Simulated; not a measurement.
Start from this file.

```
Hf N
1.0
     3.44154    0.00000    0.00000
     0.00000    3.44154    0.00000
     0.00000    0.00000    5.04958
Hf N
2 2
Direct
  0.00000 0.00000 0.00000
  0.50000 0.50000 0.50000
  0.00000 0.50000 0.25000
  0.50000 0.00000 0.75000
```

Q: Characterise the structure given above.

A: Chemical formula HfN. Space group: I-4m2 (No. 119). Lattice: body-centred tetragonal. The cell holds 4 atoms (2 Hf, 2 N), Z = 2. About every Hf there are four N in a tetrahedral arrangement at 2.13 Å. The neighbours of N are four Hf in a tetrahedral arrangement at 2.13 Å. Some metal-metal contacts may not be counted. The bonds build a three-dimensional framework.

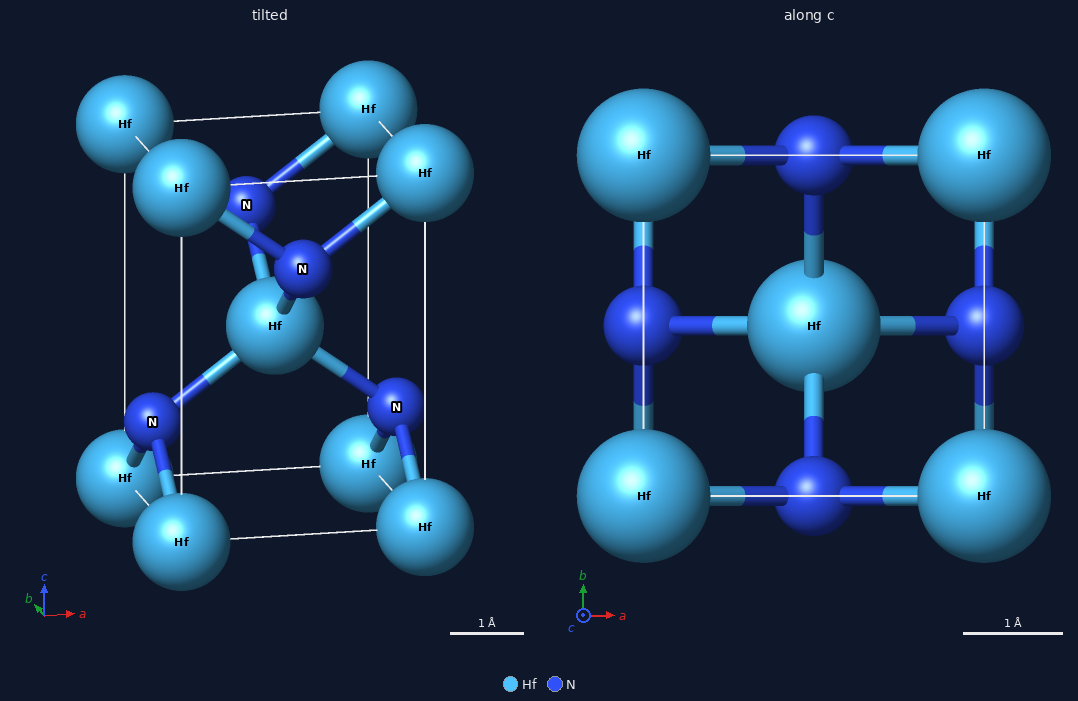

View slightly off an axis and along the c axis, drawn as a ball-and-stick model. The wireframe shows the conventional unit cell.

Provenance: a structure listed in the Materials Project. The cell was then strained or its atoms displaced on purpose. It was the input of a calculation with the program.

At this level of theory the run's own cell isn't at rest (stretched, at -7 GPa), so its distances can differ from those at equilibrium, the more so the softer the solid.

The PBEsol single point behind this (2 atoms in its input) took 81 s of wall time on one thread of Intel Xeon at 2.5 GHz (Skylake/Cascade Lake), with a peak memory of 0.78 GiB. Command: `dft run input.yaml --threads 1 --pin off --max-ram 2560MiB --backend cpu --events-out ev --progress --plain --runs-dir out`. The host was shared with other jobs. The program was a development build.
